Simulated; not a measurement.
## Run report: Mg$_{3}$BH$_{3}$O$_{6}$, field-gradient calculation (part 2 of 2)

The same run, continued: Mg$_{3}$BH$_{3}$O$_{6}$ (P6₃/m, 26 atoms in the cell); DFT, PBE, plane waves, PAW, no spin polarisation; cutoff 420 eV, 3×3×7 k-mesh, Fermi–Dirac smearing of 0.02 eV. The structure derives from a Materials Project entry. Some settings of this run were made unusual or wrong on purpose.

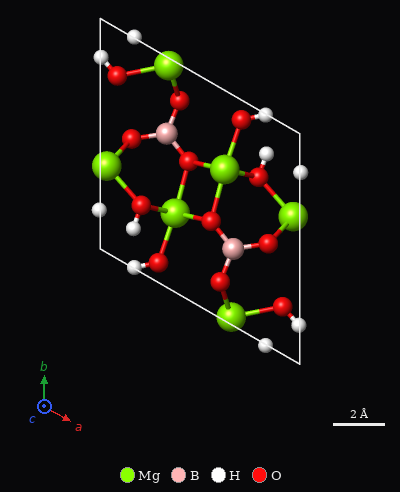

Figure 1. The structure as given in the input (ball-and-stick view of the cell of the calculation, along the c axis).

## Output, continued
```
--- PAW observables at the nuclei: V_zz in 10²¹ V/m², potentials from the cell's mean, atoms counted from 1 ---
  atom   1  Mg V_zz =    +0.755853   η = 0.3186   by run symmetry: allowed   C_q = +3.6443 MHz
            electrostatic potential = -1101.096467 V   contact ρ = 7796.001891 e/Å³
  atom   2  Mg V_zz =    +0.755853   η = 0.3186   by run symmetry: allowed   C_q = +3.6443 MHz
            electrostatic potential = -1101.096467 V   contact ρ = 7796.001895 e/Å³
  atom   3  Mg V_zz =    +0.755853   η = 0.3186   by run symmetry: allowed   C_q = +3.6443 MHz
            electrostatic potential = -1101.096467 V   contact ρ = 7796.001895 e/Å³
  atom   4  Mg V_zz =    +0.755853   η = 0.3186   by run symmetry: allowed   C_q = +3.6443 MHz
            electrostatic potential = -1101.096467 V   contact ρ = 7796.001891 e/Å³
  atom   5  Mg V_zz =    +0.755853   η = 0.3186   by run symmetry: allowed   C_q = +3.6443 MHz
            electrostatic potential = -1101.096467 V   contact ρ = 7796.001891 e/Å³
  atom   6  Mg V_zz =    +0.755853   η = 0.3186   by run symmetry: allowed   C_q = +3.6443 MHz
            electrostatic potential = -1101.096467 V   contact ρ = 7796.001891 e/Å³
  atom   7  B  V_zz =    +2.678223   η = 0.0000   by run symmetry: allowed   C_q = +2.6286 MHz
            electrostatic potential = -321.259194 V   contact ρ = 486.449788 e/Å³
  atom   8  B  V_zz =    +2.678223   η = 0.0000   by run symmetry: allowed   C_q = +2.6286 MHz
            electrostatic potential = -321.259194 V   contact ρ = 486.449788 e/Å³
  atom   9  H  V_zz =    +4.242610   η = 0.0009   by run symmetry: allowed   C_q = +0.2932 MHz
            electrostatic potential = -37.773145 V   contact ρ = 3.102860 e/Å³
  atom  10  H  V_zz =    +4.242610   η = 0.0009   by run symmetry: allowed   C_q = +0.2932 MHz
            electrostatic potential = -37.773145 V   contact ρ = 3.102860 e/Å³
  atom  11  H  V_zz =    +4.242610   η = 0.0009   by run symmetry: allowed   C_q = +0.2932 MHz
            electrostatic potential = -37.773145 V   contact ρ = 3.102860 e/Å³
  atom  12  H  V_zz =    +4.242610   η = 0.0009   by run symmetry: allowed   C_q = +0.2932 MHz
            electrostatic potential = -37.773145 V   contact ρ = 3.102860 e/Å³
  atom  13  H  V_zz =    +4.242610   η = 0.0009   by run symmetry: allowed   C_q = +0.2932 MHz
            electrostatic potential = -37.773145 V   contact ρ = 3.102860 e/Å³
  atom  14  H  V_zz =    +4.242610   η = 0.0009   by run symmetry: allowed   C_q = +0.2932 MHz
            electrostatic potential = -37.773145 V   contact ρ = 3.102860 e/Å³
  atom  15  O  V_zz =    -7.021735   η = 0.8428   by run symmetry: allowed   C_q = +4.3431 MHz
            electrostatic potential = -620.438531 V   contact ρ = 2154.448197 e/Å³
  atom  16  O  V_zz =    -7.021735   η = 0.8428   by run symmetry: allowed   C_q = +4.3431 MHz
            electrostatic potential = -620.438531 V   contact ρ = 2154.448197 e/Å³
  atom  17  O  V_zz =   +13.405849   η = 0.0105   by run symmetry: allowed   C_q = -8.2918 MHz
            electrostatic potential = -620.160753 V   contact ρ = 2155.444314 e/Å³
  atom  18  O  V_zz =   +13.405849   η = 0.0105   by run symmetry: allowed   C_q = -8.2918 MHz
            electrostatic potential = -620.160753 V   contact ρ = 2155.444314 e/Å³
  atom  19  O  V_zz =    -7.021735   η = 0.8428   by run symmetry: allowed   C_q = +4.3431 MHz
            electrostatic potential = -620.438531 V   contact ρ = 2154.448197 e/Å³
  atom  20  O  V_zz =    -7.021735   η = 0.8428   by run symmetry: allowed   C_q = +4.3431 MHz
            electrostatic potential = -620.438531 V   contact ρ = 2154.448197 e/Å³
  atom  21  O  V_zz =   +13.405849   η = 0.0105   by run symmetry: allowed   C_q = -8.2918 MHz
            electrostatic potential = -620.160753 V   contact ρ = 2155.444314 e/Å³
  atom  22  O  V_zz =    -7.021735   η = 0.8428   by run symmetry: allowed   C_q = +4.3431 MHz
            electrostatic potential = -620.438531 V   contact ρ = 2154.448197 e/Å³
  atom  23  O  V_zz =   +13.405849   η = 0.0105   by run symmetry: allowed   C_q = -8.2918 MHz
            electrostatic potential = -620.160753 V   contact ρ = 2155.444314 e/Å³
  atom  24  O  V_zz =   +13.405849   η = 0.0105   by run symmetry: allowed   C_q = -8.2918 MHz
            electrostatic potential = -620.160753 V   contact ρ = 2155.444314 e/Å³
  atom  25  O  V_zz =    -7.021735   η = 0.8428   by run symmetry: allowed   C_q = +4.3431 MHz
            electrostatic potential = -620.438531 V   contact ρ = 2154.448197 e/Å³
  atom  26  O  V_zz =   +13.405849   η = 0.0105   by run symmetry: allowed   C_q = -8.2918 MHz
            electrostatic potential = -620.160753 V   contact ρ = 2155.444314 e/Å³
--- Band table (eV; the first three rows and the last of 12) ---
  k-point 0: bands = ["-67.8896", "-67.8894", "-67.8894", "-67.8876", "-67.8876", "-67.8874", "-34.6774", "-34.6746", "-34.6746", "-34.6626", "-34.6626", "-34.6621", "-34.6399", "-34.6399", "-34.6355", "-34.6353", "-34.6330", "-34.6330", "-34.6327", "-34.6317", "-34.6317", "-34.6263", "-34.6263", "-34.6254", "-14.1790", "-13.7057", "-13.7057", "-13.5630", "-13.5386", "-13.1730", "-13.1730", "-12.8214", "-12.4220", "-12.4220", "-12.2023", "-12.2023", "-2.0124", "-1.1137", "-1.0535", "-1.0535", "-0.8321", "-0.8321", "-0.7485", "-0.5714", "-0.3828", "-0.3828", "0.7234", "0.7234", "1.5414", "1.8583", "2.1204", "2.1204", "2.1587", "2.3795", "2.3795", "2.9721", "3.1545", "3.1545", "3.2175", "3.2175", "3.4360", "3.4360", "3.5668", "3.8033", "3.8033", "3.8514", "3.8514", "3.9901", "3.9901", "4.0485", "4.1339", "4.4069", "7.8620", "10.5281", "11.2599", "11.6350", "11.6350", "13.0471", "13.0471", "13.1004", "13.5151", "13.6507", "14.1578", "14.1578", "14.2677", "14.6306", "14.6306", "15.7871", "16.3719", "16.3719", "16.5715", "16.8003", "16.8003", "17.3622", "17.8675", "17.8675", "18.0450", "18.7388"]
  k-point 1: bands = ["-67.8893", "-67.8891", "-67.8891", "-67.8875", "-67.8875", "-67.8873", "-34.6757", "-34.6734", "-34.6734", "-34.6626", "-34.6626", "-34.6618", "-34.6400", "-34.6400", "-34.6381", "-34.6373", "-34.6373", "-34.6357", "-34.6336", "-34.6311", "-34.6311", "-34.6298", "-34.6298", "-34.6293", "-14.0890", "-13.6460", "-13.6460", "-13.5212", "-13.5038", "-13.1564", "-13.1564", "-12.8516", "-12.3902", "-12.3902", "-12.1852", "-12.1852", "-1.9135", "-1.0613", "-0.9807", "-0.9807", "-0.7691", "-0.7691", "-0.7048", "-0.6436", "-0.3628", "-0.3628", "0.6861", "0.6861", "1.4470", "1.6205", "1.7407", "1.9567", "1.9567", "2.1178", "2.1178", "2.8145", "3.0269", "3.0269", "3.2773", "3.2773", "3.2980", "3.2980", "3.3685", "3.6653", "3.6653", "3.7191", "3.7924", "3.7924", "3.8137", "3.8137", "4.1598", "4.4106", "8.2741", "11.0629", "11.3866", "11.9705", "11.9705", "12.7887", "13.0770", "13.3529", "13.3529", "14.2180", "14.4375", "14.4804", "14.4804", "14.9456", "14.9456", "15.4396", "16.5709", "16.5709", "16.6410", "16.6410", "17.1768", "17.2459", "17.6719", "17.6719", "17.9738", "18.4016"]
  k-point 2: bands = ["-67.8885", "-67.8884", "-67.8884", "-67.8873", "-67.8873", "-67.8872", "-34.6717", "-34.6706", "-34.6706", "-34.6633", "-34.6633", "-34.6619", "-34.6451", "-34.6446", "-34.6446", "-34.6430", "-34.6430", "-34.6406", "-34.6344", "-34.6344", "-34.6343", "-34.6341", "-34.6316", "-34.6316", "-13.8490", "-13.4926", "-13.4926", "-13.4288", "-13.4197", "-13.1385", "-13.1385", "-12.9560", "-12.3069", "-12.3069", "-12.1537", "-12.1537", "-1.6706", "-0.9374", "-0.8768", "-0.8213", "-0.8213", "-0.6818", "-0.6818", "-0.6356", "-0.2393", "-0.2393", "0.5644", "0.5644", "0.8533", "0.9702", "1.5653", "1.5653", "1.5666", "1.5666", "1.6600", "2.5738", "2.7010", "2.8770", "2.8770", "2.9141", "2.9141", "3.0876", "3.0876", "3.3092", "3.4795", "3.4795", "3.6561", "3.6561", "3.7912", "3.7912", "4.2285", "4.4013", "9.0836", "10.9585", "11.5399", "12.5433", "12.6747", "12.6893", "12.6893", "13.8972", "13.8972", "14.7459", "14.8923", "14.8923", "15.2412", "15.4461", "15.4461", "15.8261", "16.4920", "16.4920", "16.7696", "16.7696", "16.9096", "17.1380", "17.1380", "17.5523", "17.5523", "17.7157"]
  k-point 11: bands = ["-67.8877", "-67.8877", "-67.8877", "-67.8873", "-67.8873", "-67.8873", "-34.6681", "-34.6676", "-34.6676", "-34.6656", "-34.6648", "-34.6648", "-34.6500", "-34.6500", "-34.6490", "-34.6484", "-34.6478", "-34.6478", "-34.6351", "-34.6351", "-34.6343", "-34.6330", "-34.6330", "-34.6328", "-13.4523", "-13.4523", "-13.4307", "-13.2817", "-13.2817", "-13.1693", "-13.1693", "-13.1539", "-12.2105", "-12.1781", "-12.1781", "-12.1525", "-1.1034", "-1.1034", "-0.9805", "-0.9805", "-0.9226", "-0.7951", "-0.6228", "-0.6228", "-0.0077", "0.1993", "0.1993", "0.3476", "0.6069", "0.6069", "1.4020", "1.4020", "1.4883", "1.4883", "1.6279", "1.6528", "2.2429", "2.5016", "2.6050", "2.6050", "2.7827", "2.8039", "3.1060", "3.1060", "3.3175", "3.3175", "3.6843", "3.6843", "3.7296", "3.8623", "4.3920", "4.3920", "10.0109", "10.7434", "10.7434", "11.2418", "13.3376", "13.3376", "13.8856", "13.8856", "14.6221", "14.6221", "15.1254", "15.5379", "15.6744", "15.6744", "15.9288", "15.9438", "15.9438", "16.0110", "16.2228", "16.2228", "16.8421", "16.8421", "16.8450", "17.1779", "17.6288", "17.6288"]
--- Löwdin populations: 26 sites ---
  site symbol       q [e]
     0     Mg      8.4069
     1     Mg      8.4069
     2     Mg      8.4069
     3     Mg      8.4069
     4     Mg      8.4069
     5     Mg      8.4069
     6      B      2.4799
     7      B      2.4799
     8      H      0.6693
     9      H      0.6693
    10      H      0.6693
    11      H      0.6693
    12      H      0.6693
    13      H      0.6693
    14      O      6.8810
    15      O      6.8810
    16      O      7.0272
    17      O      7.0272
    18      O      6.8810
    19      O      6.8810
    20      O      7.0272
    21      O      6.8810
    22      O      7.0272
    23      O      7.0272
    24      O      6.8810
    25      O      7.0272
  spilling = 0.007870 (of n_electrons = 144.000000)
```

## File populations.tsv
```
# site	symbol	l	j	q
# orbitals = lowdin
# n_electrons = 144.000000
# spilling = 0.007870
0	Mg	0_2S	-	1.996768
0	Mg	0_3S	-	0.410342
0	Mg	1_2P	-	5.999799
1	Mg	0_2S	-	1.996768
1	Mg	0_3S	-	0.410342
1	Mg	1_2P	-	5.999799
2	Mg	0_2S	-	1.996768
2	Mg	0_3S	-	0.410342
2	Mg	1_2P	-	5.999799
3	Mg	0_2S	-	1.996768
3	Mg	0_3S	-	0.410342
3	Mg	1_2P	-	5.999799
4	Mg	0_2S	-	1.996768
4	Mg	0_3S	-	0.410342
4	Mg	1_2P	-	5.999799
5	Mg	0_2S	-	1.996768
5	Mg	0_3S	-	0.410342
5	Mg	1_2P	-	5.999799
6	B	0_2S	-	0.599642
6	B	1_2P	-	1.880257
7	B	0_2S	-	0.599642
7	B	1_2P	-	1.880257
8	H	0_1S	-	0.669342
9	H	0_1S	-	0.669342
10	H	0_1S	-	0.669342
11	H	0_1S	-	0.669342
12	H	0_1S	-	0.669342
13	H	0_1S	-	0.669342
14	O	0_2S	-	1.664355
14	O	1_2P	-	5.216676
15	O	0_2S	-	1.664355
15	O	1_2P	-	5.216676
16	O	0_2S	-	1.743664
16	O	1_2P	-	5.283540
17	O	0_2S	-	1.743664
17	O	1_2P	-	5.283540
18	O	0_2S	-	1.664355
18	O	1_2P	-	5.216676
19	O	0_2S	-	1.664355
19	O	1_2P	-	5.216676
20	O	0_2S	-	1.743664
20	O	1_2P	-	5.283540
21	O	0_2S	-	1.664355
21	O	1_2P	-	5.216676
22	O	0_2S	-	1.743664
22	O	1_2P	-	5.283540
23	O	0_2S	-	1.743664
23	O	1_2P	-	5.283540
24	O	0_2S	-	1.664355
24	O	1_2P	-	5.216676
25	O	0_2S	-	1.743664
25	O	1_2P	-	5.283540
```

## What the run reported

| quantity | value |
| --- | --- |
| outcome | converged |
| space group (tolerance 0.01 Å) | P6₃/m (176) |
| electrons treated | 144 |
| free energy | −18784.1121 eV |
| Fermi energy | 6.176 eV |
| gap on the k-point mesh | 3.44 eV |
| pressure | −0.72 GPa |
| field gradient V_zz (10²¹ V/m²) | Mg 0.76, Mg 0.76, Mg 0.76, Mg 0.76, Mg 0.76, Mg 0.76, B 2.68, B 2.68 (the first 8 of 26 sites) |
| largest force (length of the vector) | 0.179 eV/Å |
| hardware | 1 thread of Intel Xeon (Sapphire Rapids), 64 GiB of memory available, shared host |
| wall time | 92 s |
| peak memory | 1.1 GiB |

## Remarks

A setting was made wrong on purpose: mixing far too weak (`scf.mixing`). It hardly changed the energy here: the run converged to that of the sound run within 1 meV per atom.
